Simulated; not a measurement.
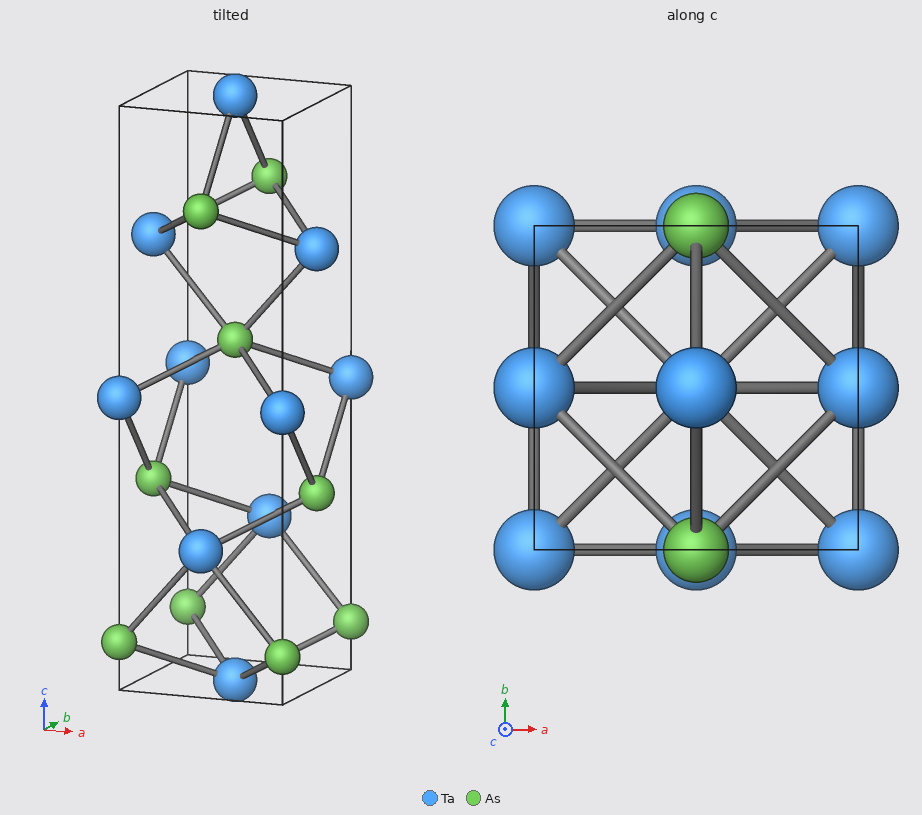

Ball-and-stick representation of a periodic structure, projected slightly off an axis and along the c axis. One conventional unit cell is framed, with atoms on its boundary repeated. Cell: a = 3.43 Å, b = 3.43 Å, c = 11.58 Å, α = 90.00°, β = 90.00°, γ = 90.00°.

The structure was taken from a structure listed in the Materials Project. Earlier steps of the study may have refined or changed the cell and positions. It was run through an electronic-structure code as a DFT input.

What structure is drawn here?

Answer. It has the composition TaAs. The space group is I4_1md (No. 109); the lattice is body-centred tetragonal. Counting shared atoms by their share gives 4 Ta, 4 As, or 8 atoms. Ta is surrounded by six As in a trigonal prismatic arrangement at about 2.6 Å. Each As atom has six Ta in a trigonal prismatic arrangement at about 2.6 Å around it. Some metal-metal contacts may not be counted. The bonds build a three-dimensional framework.

Method used: DFT PBEsol, scalar-relativistic, plane waves, PAW. It ran with plane-wave cutoff 420 eV, k-points about 0.14 Å⁻¹ apart, Gaussian smearing of 0.1 eV, no spin polarisation.

How large a gap does the method give, if there is one?

Answer. No gap: in this calculation bands cross the Fermi level.

List the Bader charges.

Answer. Ta +1.07 e; As -1.07 e.

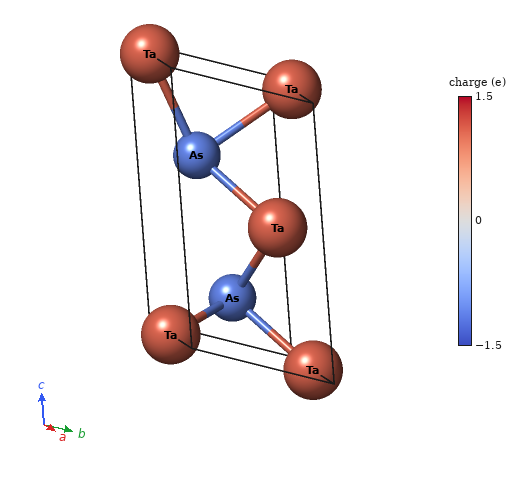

The atoms coloured by those charges. The run's cell of 4 atoms is drawn in a reduced setting, so axes and origin can differ from the first picture.

Is this an equilibrium geometry for the method given?

Answer. Yes. All forces vanish to within 0.01 eV/Å. The pressure is 0.0 GPa, close to zero.

Time and hardware: a run of the PBEsol single point behind this (4 atoms in its input) took 11 min on one thread of Arm Neoverse V1, with a peak memory of 2.1 GiB. Command: `dft run input.yaml --threads 1 --pin off --max-ram 2560MiB --backend cpu --events-out ev --progress --plain --runs-dir out`. The host was shared, and the program was a development build.
